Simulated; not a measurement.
# Calculations on Li$_{2}$Se

### Vibrations

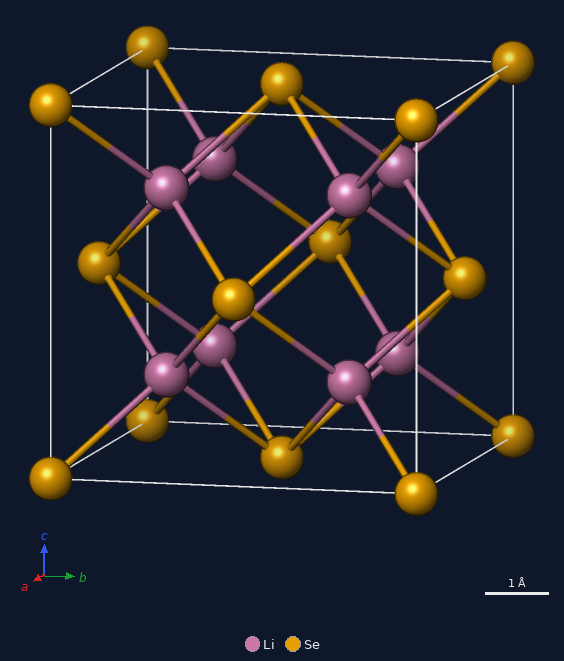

Phonons of a crystal of Li2Se relaxed at −1 GPa, space group Fm-3m (No. 225), at the zone centre. Style: ball-and-stick. Shown: the conventional cell (4 times the calculation's cell), slightly off an axis. Lengths and directions refer to the drawn axes.

All numbers below come from DFT PBEsol, scalar-relativistic, plane waves, PAW. Set-up: plane-wave cutoff 420 eV; k-point mesh 8 × 8 × 8; occupations fixed; target pressure -1 GPa; no spin polarisation.

Frequencies are those without the non-analytic (LO–TO) term.

Question: Which optical modes does it have, at what frequencies, and is it stable there?

Answer: The calculation's cell holds 3 atoms, so there are 6 optical modes, in 2 levels. The optical modes span T₁u + T₂g. No level is unstable.

```csv
level,symmetry,frequency (cm⁻¹),activity
1,T₁u,271,infrared-active
2,T₂g,338,Raman-active
```

The modes drawn as arrows (one member of each degenerate set):

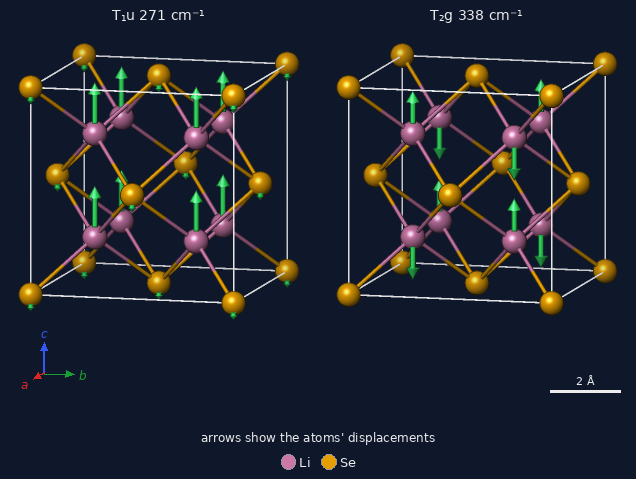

### One mode

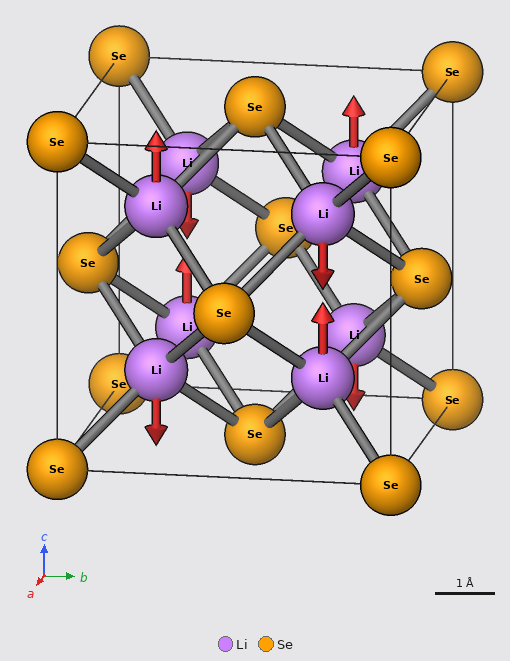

One vibrational mode of crystalline Li2Se relaxed at 2 GPa at the zone centre. Displacements are drawn as red arrows; their common scale and sign are arbitrary. A ball-and-stick model of the conventional cell (4 times the calculation's cell), seen slightly off an axis. Lengths and directions refer to the drawn axes.

The calculation used an electronic-structure code, DFT PBEsol, scalar-relativistic, plane waves, PAW.

Input
```yaml
crystal:
  lattice:
    - [0.0, 2.9216804625, 2.9216804625]
    - [2.9216804625, 0.0, 2.9216804625]
    - [2.9216804625, 2.9216804625, 0.0]
  atoms:
    - { symbol: Li, position: [0.25, 0.25, 0.25] }
    - { symbol: Li, position: [0.75, 0.75, 0.75] }
    - { symbol: Se, position: [0.0, 0.0, 0.0] }
basis:
  ecutwfc: 420
kpoints:
  mp_grid: { grid: [8, 8, 8] }
hamiltonian:
  xc: pbesol
scf:
  occupations: { method: fixed }
output:
  eigenvalues: true
phonons:
  method: dfpt
  dielectric: true
  rigid_motions: translations
  eigenvectors: true
```

Launched with:
```bash
dft run input.yaml --threads 1 --pin off --max-ram 1228MiB --backend cpu --events-out ev --progress --plain --runs-dir out
```

Frequencies are those without the non-analytic (LO–TO) term.

Describe the mode and give its frequency.

Answer. This is the T₂g mode (triply degenerate; one member of the set is drawn) at 374 cm⁻¹, the highest optical level, Raman-active by symmetry. The Se atoms stay at rest; all motion is along c; atoms of one kind move against one another, with no net shift of their sublattice.

### Softest mode

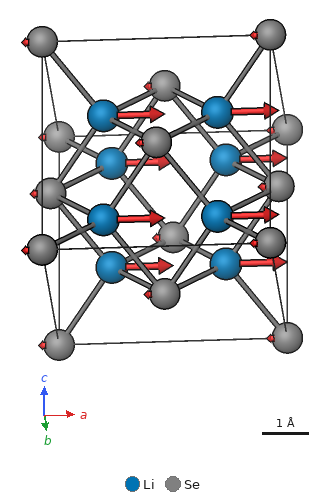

The lowest optical mode of solid Li2Se relaxed at 40 GPa, space group Fm-3m (No. 225), at the zone centre. The red arrows give the relative displacements of the atoms. Style: ball-and-stick. Shown: the conventional cell (4 times the calculation's cell), from a free direction. Lengths and directions refer to the drawn axes.

Method: DFT LDA, scalar-relativistic, plane waves, PAW. Set-up: plane-wave cutoff 420 eV; k-point mesh 10 × 10 × 10; occupations fixed; target pressure 40 GPa; no spin polarisation.

Frequencies are those without the non-analytic (LO–TO) term.

### Is the structure stable against all modes at this point?

Yes: this softest mode has a real frequency, and so have all others here. That speaks for this wave vector alone: the rest of the zone wasn't checked in this run. This is the T₁u mode (triply degenerate; one member of the set is drawn) at 571 cm⁻¹, the lowest optical level, infrared-active by symmetry. The Li sublattice moves against the Se sublattice, along a; the kinetic energy is shared as Li 85 %, Se 15 %. Its infrared intensity is 11 (D/Å)²/amu for the set. The value is the transverse one; the longitudinal partner lies at 610 cm⁻¹.

Wall times: PBEsol phonon run (2 runs), 1.8 min each; LDA phonon run, 2 min. They ran on one thread of Arm Neoverse N1. The times give a sense of scale, and aren't a controlled comparison. The hosts were shared with other jobs. The program was a development build.
